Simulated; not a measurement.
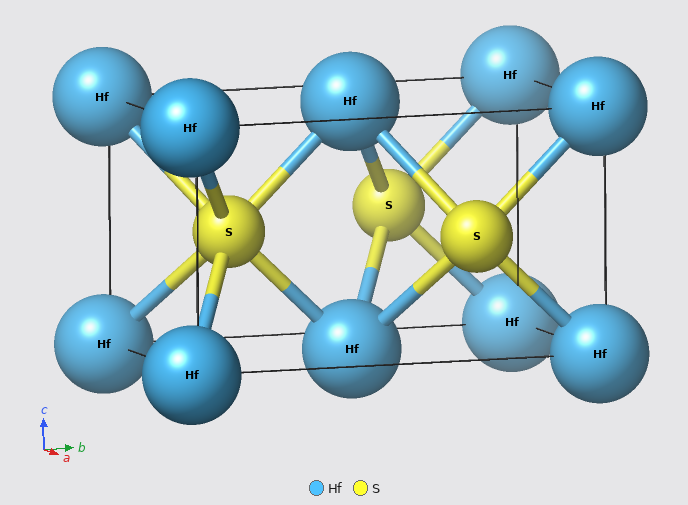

Shown here is a ball-and-stick view of the crystal, taken slightly off an axis. The frame is the conventional unit cell; atoms at its boundary are shown with their periodic copies.

Cell constants: a = 3.31 Å, b = 5.93 Å, c = 3.38 Å, α = 90.00°, β = 91.08°, γ = 90.00°.

Contacts drawn as bonds: Hf–S up to 3.09 Å (cut-off distances).

What composition does the cell have?

HfS. The cell holds 2 Hf, 2 S, counting shared atoms by their share.

What is the Hermann-Mauguin symbol of the space group?

C2 (No. 5), with Hf on 2a and S on 2b.

What is the coordination of S?

Each S has six Hf in a distorted trigonal prismatic arrangement at about 2.5 to 2.7 Å.

How do the bonded atoms link up through the crystal?

The bonds build a three-dimensional framework.

The structure was taken from a structure listed in the Materials Project. The cell was then strained or its atoms displaced on purpose. It went into a calculation with the program.

At this level of theory the cell isn't at rest (force components up to 2.1 eV/Å), so its distances can differ from those at equilibrium, the more so the softer the solid.

The PBEsol single point behind this (2 atoms in its input) took 34 s (wall time) on one thread (processor not recorded). Command: `dft run input.yaml --threads 1 --pin off --max-ram 1331MiB --backend cpu --events-out ev --progress --plain --runs-dir out`. The program was a development build.
